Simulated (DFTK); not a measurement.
# ZrC (Fm-3m) in DFTK: notebook

Aim: see how the results for ZrC move with the level of theory and the settings. Levels: PBE, LDA. Tasks: single point, band structure.

All numbers are computed with DFTK 0.8.2; they aren't measurements. Logs are shortened: lines on timing, memory, paths and dates and some standing lists are left out, and cuts for length are marked.

## 1. Starting point

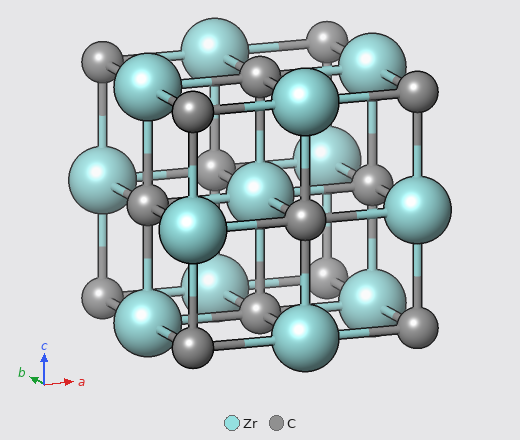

The structure, seen slightly off an axis (zirconium light teal, carbon grey).

## 2. Single point, PBE, 12.43 Å³/atom (volume scaled by 0.94)

Input file run.jl:

```julia
using DFTK
using PseudoPotentialData
using Unitful, UnitfulAtomic
using LinearAlgebra, Printf
include("save.jl")
disable_threading()

# lattice vectors are the columns
lattice = austrip(1u"Å") * [           0.0          2.365          2.365;
                    2.365            0.0          2.365;
                    2.365          2.365            0.0]
symbols   = [:Zr, :C]
positions = [[0.5, 0.5, 0.5],
             [0.0, 0.0, 0.0]]
pseudopotentials = PseudoFamily("cp2k.nc.sr.pbe.v0_1.largecore.gth")
elements = Dict(s => ElementPsp(s, pseudopotentials) for s in unique(symbols))
atoms    = [elements[s] for s in symbols]

build_model(lattice, positions; symmetries=true) =
    model_DFT(lattice, atoms, positions;
              functionals=PBE(),
              temperature=austrip(0.05u"eV"),
              smearing=Smearing.FermiDirac(),
              symmetries)
Ecut  = 80.0  # hartree
kgrid = [7, 7, 7]
tol   = 1e-6
to_GPa = ustrip(uconvert(u"GPa", 1u"hartree/bohr^3"))

results["points"] = []
for scale in [0.94, 0.96, 0.98, 1.0, 1.02, 1.04, 1.06]
    println("\n=== scale = ", scale)
    model = build_model(cbrt(scale) * lattice, positions)
    basis = PlaneWaveBasis(model; Ecut, kgrid)
    t0 = time()
    scfres = self_consistent_field(basis;
                                   tol,
                                   nbandsalg=AdaptiveBands(model; n_bands_converge=13))
    seconds = time() - t0
    @printf "SCF: %d iterations, %.1f s\n" scfres.n_iter seconds
    forces = compute_forces_cart(scfres)
    stress = compute_stresses_cart(scfres)
    @printf "V = %.5f Å^3  F = %.8f Ha  max force = %.5f eV/Å  p = %.4f GPa\n" ustrip(auconvert(u"Å^3", model.unit_cell_volume)) scfres.energies.total ustrip(auconvert(u"eV/Å", maximum(norm, forces))) (-tr(stress) / 3 * to_GPa)
    push!(results["points"], save_scf!(scfres; forces, stress, d=Dict{String,Any}("seconds" => seconds, "n_matvec" => get(scfres, :n_matvec, 0))))
end

# third-order Birch-Murnaghan fit in x = V^(-2/3)
V = [0.94, 0.96, 0.98, 1.0, 1.02, 1.04, 1.06] * abs(det(lattice))
E = [p["total"] for p in results["points"]]
x = V .^ (-2 / 3)
c = [x .^ 0 x x .^ 2 x .^ 3] \ E
Δ = c[3]^2 - 3c[2] * c[4]
if Δ > 0
    x0 = (-c[3] + sqrt(Δ)) / 3c[4]
    B0 = 4 / 9 * x0^(7 / 2) * (2c[3] + 6c[4] * x0)
    @printf "V0 = %.4f Å^3  B0 = %.2f GPa\n" ustrip(auconvert(u"Å^3", x0^(-3 / 2))) B0 * to_GPa
end
```

Potentials or basis: cp2k.nc.sr.pbe.v0_1.largecore.gth (PBE, GTH).

Started as:

```bash
> julia --threads=1 run.jl  # one pass of the loop, scale = 0.94; save.jl only writes the numbers to a file and isn't shown; printed stress counts tension as positive; times include loading and compiling
```

The log of the run:

```text
=== scale = 0.94
n     Energy            log10(ΔE)   log10(Δρ)   Diag   Δtime
---   ---------------   ---------   ---------   ----   ------
  1   -52.65980591427                   -0.06    5.3    6.16s
  2   -52.82246387488       -0.79       -0.39    2.1    3.42s
  3   -52.88275031396       -1.22       -1.30    4.2    4.89s
  4   -52.88339389716       -3.19       -1.66    1.6    2.62s
  5   -52.88356839645       -3.76       -2.26    1.9    2.73s
  6   -52.88357960934       -4.95       -2.82    2.0    2.85s
  7   -52.88358057210       -6.02       -3.19    2.2    3.55s
  8   -52.88358079477       -6.65       -3.78    2.0    2.86s
  9   -52.88358080899       -7.85       -4.29    2.4    3.05s
 10   -52.88358081037       -8.86       -4.86    2.0    2.78s
[... 66 further cycles ...]
  4   -52.88150049274       -2.77       -1.69    2.2    3.27s
  5   -52.88164208721       -3.85       -2.25    2.0    2.79s
  6   -52.88164572782       -5.44       -2.35    2.1    2.80s
  7   -52.88165447094       -5.06       -2.82    2.0    2.79s
  8   -52.88165620268       -5.76       -3.72    2.0    3.38s
  9   -52.88165622894       -7.58       -3.89    3.0    3.52s
 10   -52.88165623760       -8.06       -4.37    1.8    2.61s
 11   -52.88165623872       -8.95       -5.05    2.5    3.03s
 12   -52.88165623876      -10.51       -5.41    2.0    2.90s
 13   -52.88165623877      -11.01       -6.09    2.1    2.89s
SCF: 13 iterations, 43.9 s
V = 28.04331 Å^3  F = -52.88165624 Ha  max force = 0.00000 eV/Å  p = -14.3541 GPa
V0 = 26.0543 Å^3  B0 = 221.78 GPa
```

It took 42 s on 1 thread of AMD EPYC 9R45 (Zen 5), shared host.

Results:

| Property | Result |
| --- | --- |
| Free energy | -1439.0355 eV |
| Pressure | 11.0 GPa |
| Band gap on the k mesh | none (metal or under the smearing width) |

Caveat: GTH potentials come without recommended cutoffs, and this one wasn't checked for convergence.

## 3. Single point, PBE, 12.70 Å³/atom (volume scaled by 0.96)

run.jl is that of step 2.

Potentials or basis: cp2k.nc.sr.pbe.v0_1.largecore.gth (PBE, GTH).

Started as:

```bash
> julia --threads=1 run.jl  # one pass of the loop, scale = 0.96; save.jl only writes the numbers to a file and isn't shown; printed stress counts tension as positive; times include loading and compiling
```

Wall time 39 s (1 thread of AMD EPYC 9R45 (Zen 5), shared host).

It converged, with:

| Property | Result |
| --- | --- |
| Free energy | -1439.0640 eV |
| Pressure | 5.6 GPa |
| Band gap on the k mesh | none (metal or under the smearing width) |

Caveat: GTH potentials come without recommended cutoffs, and this one wasn't checked for convergence.

## 4. Single point, PBE, 12.96 Å³/atom (volume scaled by 0.98)

run.jl is that of step 3.

Started as:

```bash
> julia --threads=1 run.jl  # one pass of the loop, scale = 0.98; save.jl only writes the numbers to a file and isn't shown; printed stress counts tension as positive; times include loading and compiling
```

Wall time 42 s (1 thread of AMD EPYC 9R45 (Zen 5), shared host).

It converged, with:

* Free energy: -1439.0755 eV
* Pressure: 0.8 GPa
* Band gap on the k mesh: none (metal or under the smearing width)

Caveat: GTH potentials come without recommended cutoffs, and this one wasn't checked for convergence.

## 5. Single point, PBE, 13.23 Å³/atom

run.jl is that of step 4.

Started as:

```bash
> julia --threads=1 run.jl  # one pass of the loop, scale = 1.0; save.jl only writes the numbers to a file and isn't shown; printed stress counts tension as positive; times include loading and compiling
```

It took 40 s on 1 thread of AMD EPYC 9R45 (Zen 5), shared host.

It converged, with:

- Free energy: -1439.0718 eV
- Pressure: -3.6 GPa
- Band gap on the k mesh: none (metal or under the smearing width)

Caveat: GTH potentials come without recommended cutoffs, and this one wasn't checked for convergence.

## 6. Single point, PBE, 13.49 Å³/atom (volume scaled by 1.02)

run.jl is that of step 5.

Potentials or basis: cp2k.nc.sr.pbe.v0_1.largecore.gth (PBE, GTH).

Started as:

```bash
> julia --threads=1 run.jl  # one pass of the loop, scale = 1.02; save.jl only writes the numbers to a file and isn't shown; printed stress counts tension as positive; times include loading and compiling
```

It took 42 s on 1 thread of AMD EPYC 9R45 (Zen 5), shared host.

The run converged. Its results:

| Quantity | Value |
| --- | --- |
| Free energy | -1439.0543 eV |
| Pressure | -7.6 GPa |
| Band gap on the k mesh | none (metal or under the smearing width) |

Caveat: GTH potentials come without recommended cutoffs, and this one wasn't checked for convergence.

## 7. Single point, PBE, 13.76 Å³/atom (volume scaled by 1.04)

run.jl is that of step 6.

Started as:

```bash
> julia --threads=1 run.jl  # one pass of the loop, scale = 1.04; save.jl only writes the numbers to a file and isn't shown; printed stress counts tension as positive; times include loading and compiling
```

It took 44 s on 1 thread of AMD EPYC 9R45 (Zen 5), shared host.

Results (log left out):

| Quantity | Value |
| --- | --- |
| Free energy | -1439.0243 eV |
| Pressure | -11.1 GPa |
| Band gap on the k mesh | none (metal or under the smearing width) |

Caveat: GTH potentials come without recommended cutoffs, and this one wasn't checked for convergence.

## 8. Single point, PBE, 14.02 Å³/atom (volume scaled by 1.06)

run.jl is that of step 7.

Started as:

```bash
> julia --threads=1 run.jl  # one pass of the loop, scale = 1.06; save.jl only writes the numbers to a file and isn't shown; printed stress counts tension as positive; times include loading and compiling
```

Wall time 44 s (1 thread of AMD EPYC 9R45 (Zen 5), shared host).

It converged, with:

```
Free energy            : -1438.9832 eV
Pressure               : -14.4 GPa
Band gap on the k mesh : none (metal or under the smearing width)
```

Caveat: GTH potentials come without recommended cutoffs, and this one wasn't checked for convergence.

## 9. Band structure, LDA

Input file run.jl:

```julia
using DFTK
using PseudoPotentialData
using Unitful, UnitfulAtomic
using LinearAlgebra, Printf
include("save.jl")
disable_threading()

# lattice vectors are the columns
lattice = austrip(1u"Å") * [           0.0          2.365          2.365;
                    2.365            0.0          2.365;
                    2.365          2.365            0.0]
symbols   = [:Zr, :C]
positions = [[0.5, 0.5, 0.5],
             [0.0, 0.0, 0.0]]
pseudopotentials = PseudoFamily("cp2k.nc.sr.lda.v0_1.largecore.gth")
elements = Dict(s => ElementPsp(s, pseudopotentials) for s in unique(symbols))
atoms    = [elements[s] for s in symbols]

build_model(lattice, positions; symmetries=true) =
    model_DFT(lattice, atoms, positions;
              functionals=LDA(),
              temperature=austrip(0.05u"eV"),
              smearing=Smearing.FermiDirac(),
              symmetries)
Ecut  = 57.0  # hartree
kgrid = [10, 10, 10]
tol   = 1e-6
to_GPa = ustrip(uconvert(u"GPa", 1u"hartree/bohr^3"))

model = build_model(lattice, positions)
basis = PlaneWaveBasis(model; Ecut, kgrid)
display(basis)
scfres = self_consistent_field(basis;
                               tol,
                               nbandsalg=AdaptiveBands(model; n_bands_converge=9))
display(scfres.energies)
@printf "Fermi level: %.6f eV\n" ustrip(auconvert(u"eV", something(scfres.εF, NaN)))
forces = compute_forces_cart(scfres)
println("Forces (eV/Å)")
for (s, f) in zip(symbols, forces)
    @printf "%-3s %12.6f %12.6f %12.6f\n" s ustrip.(auconvert.(u"eV/Å", f))...
end
stress = compute_stresses_cart(scfres)
println("Stress (GPa)")
display(round.(stress * to_GPa; digits=4))
println("Levels at the first k-point (eV): ", round.(ustrip.(auconvert.(u"eV", scfres.eigenvalues[1][1:scfres.n_bands_converge])); digits=4))
save_scf!(scfres; forces, stress)

points = Dict("G" => [0.0, 0.0, 0.0], "K" => [0.375, 0.375, 0.75], "L" => [0.5, 0.5, 0.5], "U" => [0.625, 0.25, 0.625], "W" => [0.5, 0.25, 0.75], "X" => [0.5, 0.0, 0.5])
segments = [("G", "X", 7), ("X", "W", 4), ("W", "K", 3), ("K", "G", 7), ("G", "L", 6), ("L", "U", 4), ("U", "W", 3), ("W", "L", 5), ("L", "K", 4), ("U", "X", 3)]
kcoords = vcat([[points[a] + t * (points[b] - points[a]) for t in range(0, 1, n)] for (a, b, n) in segments]...)
bands = compute_bands(scfres, ExplicitKpoints(kcoords); n_bands=11, tol=1e-5)
for (k, ε) in zip(bands.basis.kpoints, bands.eigenvalues)
    @printf "%d %8.4f %8.4f %8.4f " k.spin k.coordinate...
    println(join([@sprintf("%9.4f", e) for e in ustrip.(auconvert.(u"eV", ε .- scfres.εF))]))
end
results["band_energies"] = rows(bands.eigenvalues); results["band_kpoints"] = rows(kcoords)
```

Potentials or basis: cp2k.nc.sr.lda.v0_1.largecore.gth (LDA, GTH, large core).

Started as:

```bash
> julia --threads=1 run.jl  # save.jl only writes the numbers to a file and isn't shown; printed stress counts tension as positive; times include loading and compiling
```

Wall time 75 s (1 thread of Intel Xeon 6975P-C (Granite Rapids), shared host); peak memory 1.9 GiB.

It converged, with:

| Quantity | Value |
| --- | --- |
| Free energy | -241.1725 eV |
| Pressure | -19.8 GPa |
| Band gap on the k mesh | none (metal or under the smearing width) |

Levels at the corners of the path, in eV from the Fermi level:
```tsv
point	band 2	band 3	band 4	band 5	band 6	band 7
Γ	1.00	1.00	1.00	1.10	1.10	1.10
X	-2.44	-1.73	0.01	0.01	4.02	5.56
W	-2.68	-2.56	-2.56	3.26	3.26	5.57
K	-3.15	-2.58	-1.68	1.51	4.79	5.31
Γ	1.00	1.00	1.00	1.10	1.10	1.10
L	-5.34	-2.99	-2.99	4.34	4.34	5.18
U	-3.15	-2.58	-1.68	1.51	4.79	5.31
W	-2.68	-2.56	-2.56	3.26	3.26	5.57
L	-5.34	-2.99	-2.99	4.34	4.34	5.18
K	-3.15	-2.58	-1.68	1.51	4.79	5.31
U	-3.15	-2.58	-1.68	1.51	4.79	5.31
X	-2.44	-1.73	0.01	0.01	4.02	5.56
```

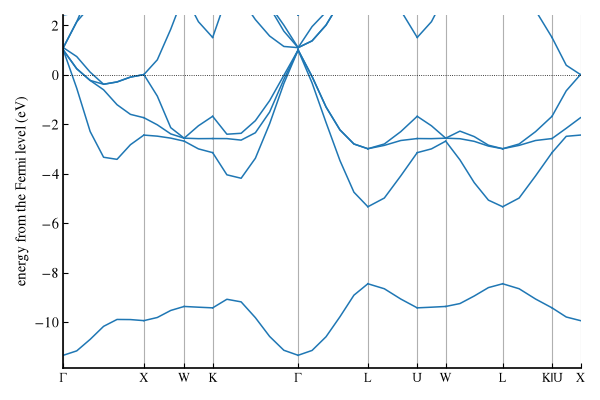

Bands along the path.

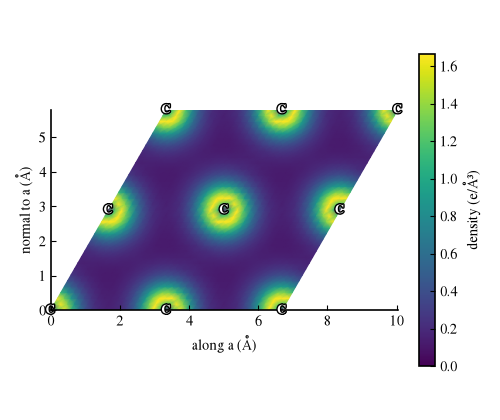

Electron density as the program wrote it (valence pseudo-density) in the ac plane at y = 0.000 (fractional), which holds C.

Caveat: GTH potentials come without recommended cutoffs, and this one wasn't checked for convergence; so large a pressure means that the cell lies far from this level's equilibrium, or that cutoff or potentials fall short; this set keeps more shells in the core, which shifts pressures and gaps.
